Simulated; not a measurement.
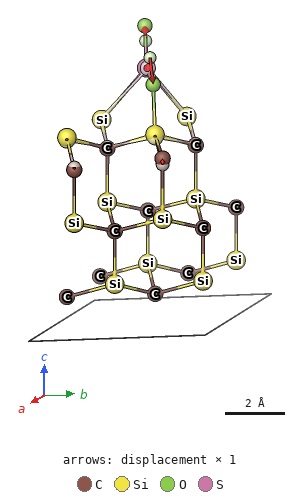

A constrained relaxation of a slab of composition Si12C12SO2 (cut from the F-43m phase). The starting structure is drawn faded, the final one solid; red arrows show the displacements, at their true length.

Style: ball-and-stick. Shown: the cell of the calculation, outlined in the plane, without the vacuum (origin shifted), slightly off an axis.

Case: 1 SO2 a cell, donor, over a hollow Si-C site. The slab is the (1 1 1) face of SiC with SO2 on it. 12 atoms are held fixed.

Computed with an electronic-structure code, DFT PBE+D3(BJ), scalar-relativistic, plane waves, PAW.

Input file:
```yaml
crystal:
  lattice:
    - [6.1499993378, 0.0, 0.0]
    - [-3.0749996689, 5.3260556598, 0.0]
    - [0.0, 0.0, 24.321935111]
  atoms:
    - { symbol: C, position: [0.5, 0.0, 0.3289211966] }
    - { symbol: C, position: [0.5, 0.5, 0.3289211966] }
    - { symbol: C, position: [0.0, 0.0, 0.3289211966] }
    - { symbol: C, position: [0.0, 0.5, 0.3289211966] }
    - { symbol: Si, position: [0.1666666667, 0.8333333333, 0.3547284227] }
    - { symbol: Si, position: [0.1666666667, 0.3333333333, 0.3547284227] }
    - { symbol: Si, position: [0.6666666667, 0.8333333333, 0.3547284227] }
    - { symbol: Si, position: [0.6666666667, 0.3333333333, 0.3547284227] }
    - { symbol: C, position: [0.6666666667, 0.8333333333, 0.4321501011] }
    - { symbol: C, position: [0.6666666667, 0.3333333333, 0.4321501011] }
    - { symbol: C, position: [0.1666666667, 0.8333333333, 0.4321501011] }
    - { symbol: C, position: [0.1666666667, 0.3333333333, 0.4321501011] }
    - { symbol: Si, position: [0.3333333333, 0.6666666667, 0.4560830371] }
    - { symbol: Si, position: [0.3333333333, 0.1666666667, 0.4560830371] }
    - { symbol: Si, position: [0.8333333333, 0.6666666667, 0.4560830371] }
    - { symbol: Si, position: [0.8333333333, 0.1666666667, 0.4560830371] }
    - { symbol: C, position: [0.8333333333, 0.6666666667, 0.5369721649] }
    - { symbol: C, position: [0.8333333333, 0.1666666667, 0.5369721649] }
    - { symbol: C, position: [0.3333333333, 0.6666666667, 0.5369721649] }
    - { symbol: C, position: [0.3333333333, 0.1666666667, 0.5369721649] }
    - { symbol: Si, position: [0.5, 0.5, 0.5582645539] }
    - { symbol: Si, position: [0.5, 0.0, 0.5582645539] }
    - { symbol: Si, position: [0.0, 0.5, 0.5582645539] }
    - { symbol: Si, position: [0.0, 0.0, 0.5582645539] }
    - { symbol: O, position: [0.884776886, 0.9272468852, 0.6681571257] }
    - { symbol: S, position: [0.6666666667, 0.8333333333, 0.640494853] }
    - { symbol: O, position: [0.4485564473, 0.7394197815, 0.6681571257] }
basis:
  ecutwfc: 420
kpoints:
  mp_grid: { grid: [3, 3, 1] }
hamiltonian:
  xc: pbe
  dispersion: d3bj
scf:
  occupations: { method: gaussian, width: 0.05 }
output:
  forces: true
  eigenvalues: true
  write_density: true
  write_potential: true
  elf: true
  volumetric_format: npy
relax:
  adjacent_minimum: "off"
  f_tol: 0.04
  max_steps: 100
  constraints: [{ sites: [0, 1, 2, 3, 4, 5, 6, 7, 8, 9, 10, 11] }]
efield:
  axis: 3
  dipole_correction: true
  ramp_width: 0.04
```

Run as
```bash
dft run input.yaml --threads 2 --pin off --max-ram 6144MiB --backend cpu --events-out ev --progress --plain --runs-dir out
```

### Describe the change and its energy.

After 10 accepted moves (11 points after the start) the energy has fallen by 3.730 eV per cell of the calculation. Largest force component: 9.9 eV/Å at the start, 0.0085 eV/Å at the end. The line search rejected the trial step at point 8 of the run, counted from 0. O25 moves most: 0.94 Å at 10° to the normal (−c side). By element the largest moves are O 0.94 Å, S 0.36 Å, C 0.21 Å, Si 0.09 Å. The lattice vectors keep their values. Near-neighbour distances that change, for instance: Si24–O25 2.744 → 1.723 Å, O25–S26 1.346 → 1.656 Å, Si21–S26 2.674 → 2.468 Å, Si14–C20 1.967 → 2.160 Å. New bonds form: Si24–O25 (2.74 → 1.72 Å). Among the angles between lasting bonds that change: Si22–S26–O27 92.7° → 135.2°, Si21–S26–O27 97.3° → 135.0°, Si22–S26–O25 134.4° → 97.1°.

Limits of the set-up: the periodic images lie only 6.1 Å apart, so the values are limited by the cell's size.

The PBE+D3(BJ) relaxation behind this (27 atoms in its input) needed 6.5 min (wall time) on 2 threads of Arm Neoverse V1, with a peak memory of 1.3 GiB. The host was shared with other jobs. The program was a development build.
